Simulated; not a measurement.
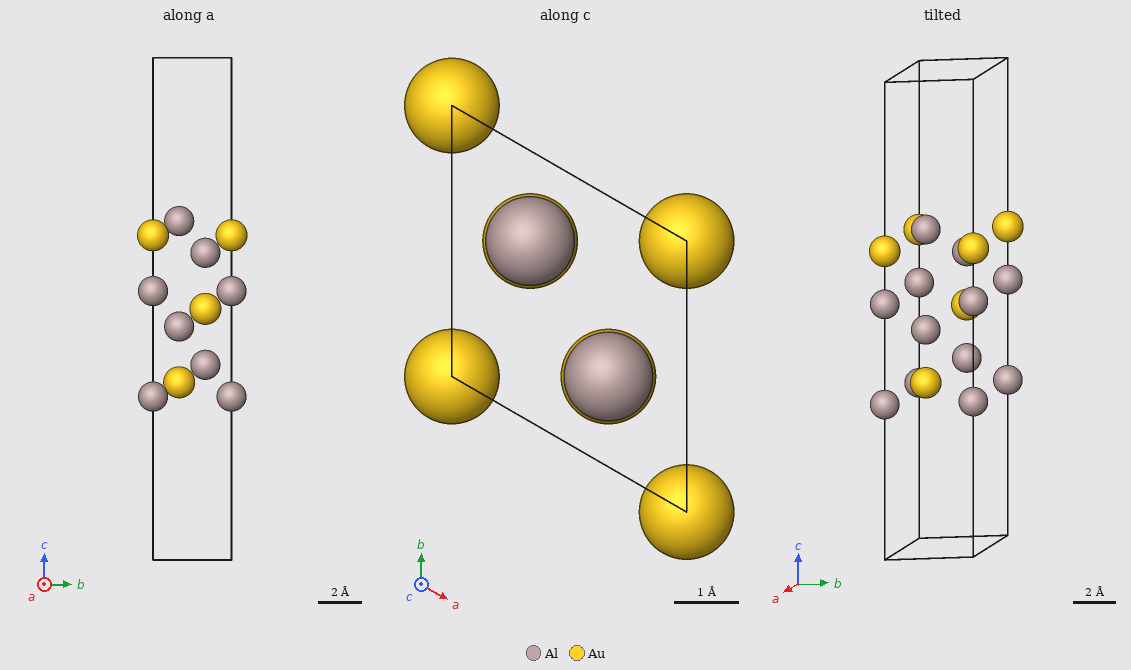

View along the a axis, along the c axis and slightly off an axis, drawn as a spheres-only model. The wireframe shows the simulation cell. Cell: a = 4.286 Å, b = 4.286 Å, c = 23.748 Å, α = 90.00°, β = 90.00°, γ = 120.00°.

- It has the composition Al₂Au.
- One cell contains 6 Al, 3 Au, 9 atoms in all.

Its origin is a structure based on an entry of the Crystallography Open Database, from which, or from its relaxed cell, a slab was cut. The atoms were relaxed in a fixed cell with DFT PBE, scalar-relativistic, plane waves, PAW.

Time and hardware: the PBE relaxation behind this took 80 s on 2 threads of Intel Xeon Platinum 8488C (Sapphire Rapids). Shared host; development build.
